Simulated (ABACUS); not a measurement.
# Energy of BiBrO along an even scaling of the cell

System: BiBrO (P4/nmm, 6 atoms in the cell).
Method: Kohn-Sham DFT of a periodic cell, PBEsol, PseudoDojo NC SR 0.4.1 PBEsol standard, no spin polarisation (ABACUS 3.10.1).

The 7 runs differ only in the geometry, by an even scaling of the cell at fixed fractional positions. The structure derives from an entry of the Crystallography Open Database.

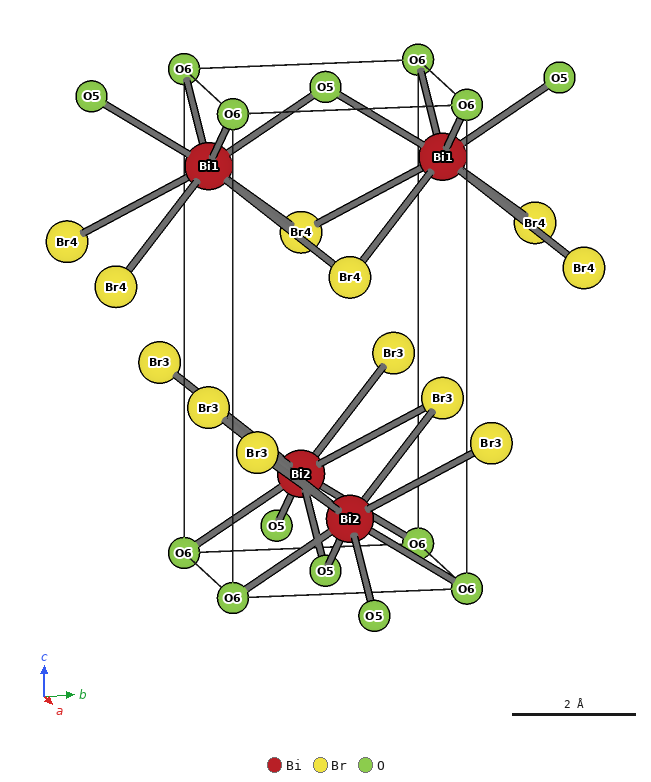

Figure 1. The structure of run 4 (ball-and-stick view of the cell of the calculation, seen slightly off an axis; bonded neighbours outside the cell are drawn too; atoms are numbered from 1 in the order of the input).

**The input of run 4**
```
INPUT_PARAMETERS
suffix              BiBrO
calculation         scf
basis_type          pw
pseudo_dir          ./
symmetry            1
dft_functional      pbesol
ecutwfc             84
pseudo_rcut         7
nspin               1
nbands              34
ks_solver           dav
smearing_method     fd
smearing_sigma      0.00367493
scf_thr             1e-08
scf_nmax            100
mixing_type         broyden
mixing_beta         0.7
cal_force           1
cal_stress          1
kpar                4
```

**File STRU of run 4**
```
ATOMIC_SPECIES
Bi 208.9804 Bi.upf
Br 79.9040 Br.upf
O 15.9990 O.upf

LATTICE_CONSTANT
1.8897261246

LATTICE_VECTORS
3.9160000000 0.0000000000 0.0000000000
0.0000000000 3.9160000000 0.0000000000
0.0000000000 0.0000000000 8.0770000000

ATOMIC_POSITIONS
Direct

Bi
0.0
2
0.5000000000 0.0000000000 0.8460000000 1 1 1
0.0000000000 0.5000000000 0.1540000000 1 1 1

Br
0.0
2
0.5000000000 0.0000000000 0.3470000000 1 1 1
0.0000000000 0.5000000000 0.6530000000 1 1 1

O
0.0
2
0.5000000000 0.5000000000 0.0000000000 1 1 1
0.0000000000 0.0000000000 0.0000000000 1 1 1
```

**File KPT of run 4**
```
K_POINTS
0
Gamma
7 7 4 0 0 0
```

Command:
```bash
OMP_NUM_THREADS=1 mpirun -np 4 abacus > log
```

Run 2 differs from it as follows:
```diff
-3.9160000000 0.0000000000 0.0000000000
-0.0000000000 3.9160000000 0.0000000000
-0.0000000000 0.0000000000 8.0770000000
+3.8630745932 0.0000000000 0.0000000000
+0.0000000000 3.8630745932 0.0000000000
+0.0000000000 0.0000000000 7.9678379697
```

**Results, with one run withheld**

```csv
run,volume per atom (Å³),"free energy per atom, from the lowest run given (meV)",pressure (GPa),gap on the mesh (eV)
1,19.405,26.66,6.86,2.08
2,19.818,?,?,?
3,20.231,3.43,2.30,2.08
4,20.644,0.00,0.37,2.08
5,21.056,1.28,−1.35,2.07
6,21.469,6.77,−2.90,2.06
7,21.882,16.03,−4.28,2.04
```

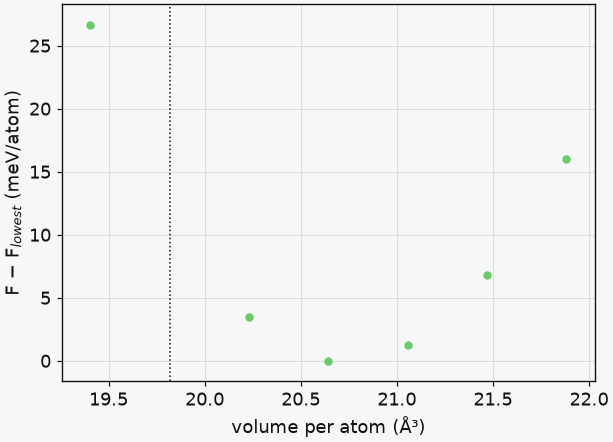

Figure 2. Free energy per atom of the runs given; the dotted line marks run 2.

Fit the runs given and predict run 2.

A cubic polynomial in V^(−2/3) (the Birch–Murnaghan form), fitted to the 6 runs given, misses them by under 0.01 meV per atom. With x = V^(−2/3) − 0.13241 Å⁻², it reads F = −0.091653 − 147.99 x + 7.4094e+05 x² + 1.5177e+06 x³ (meV per atom). At run 2 it gives 12.11 meV per atom, and the run itself gives 12.11. The slope of the fit gives a pressure −dF/dV of 4.46 GPa there, and the run prints 4.45 GPa. The fit has its minimum at 20.731 Å³ per atom, where V d²F/dV² gives 89.4 GPa. Cell shape and fractional positions are held, so this is the stiffness under even scaling; the relaxed bulk modulus wasn't computed and can be far lower in a crystal of layers, chains or molecules like this one. The gap on the mesh lies between 2.04 eV (run 7) and 2.08 eV (run 2); run 2 has 2.08 eV. These are gaps of this functional on this mesh, which can miss the band edges; they aren't the measured gap.

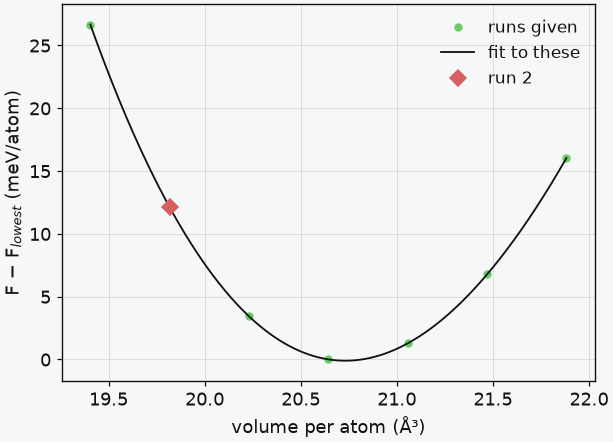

Figure 3. The fit and the withheld run.

**Some lines of the output (run 2)**
```
[...]
 E_Fermi        0.6450564118         8.7764427318
 E_Fermi        0.7819711300         10.6392630401
 E_Fermi        0.6867663342         9.3439353399
 E_Fermi        0.6829446328         9.2919384247
 E_Fermi        0.6911276393         9.4032739392
 E_Fermi        0.6902493453         9.3913241374
 E_Fermi        0.6901654210         9.3901822888
 E_Fermi        0.6902349299         9.3911280051
 E_KS(sigma->0) -456.6948746850      -6213.6525431126
 E_Fermi        0.6902303874         9.3910662021
 final etot is -6213.6525431 eV
 EFERMI = 9.3910662021 eV
 TOTAL-PRESSURE: 44.518726 KBAR
 !FINAL_ETOT_IS -6213.6525431126065087 eV
```

Notes: Spin–orbit coupling is left out, which matters for Bi.

Time and hardware: 7 timed runs behind this (PBEsol equation of state; inputs of 6 atoms) took 2.4 to 2.8 min of wall time each (median 2.6 min), on 4 MPI ranks of AMD EPYC 7571. The hosts were shared, so the times are rough.
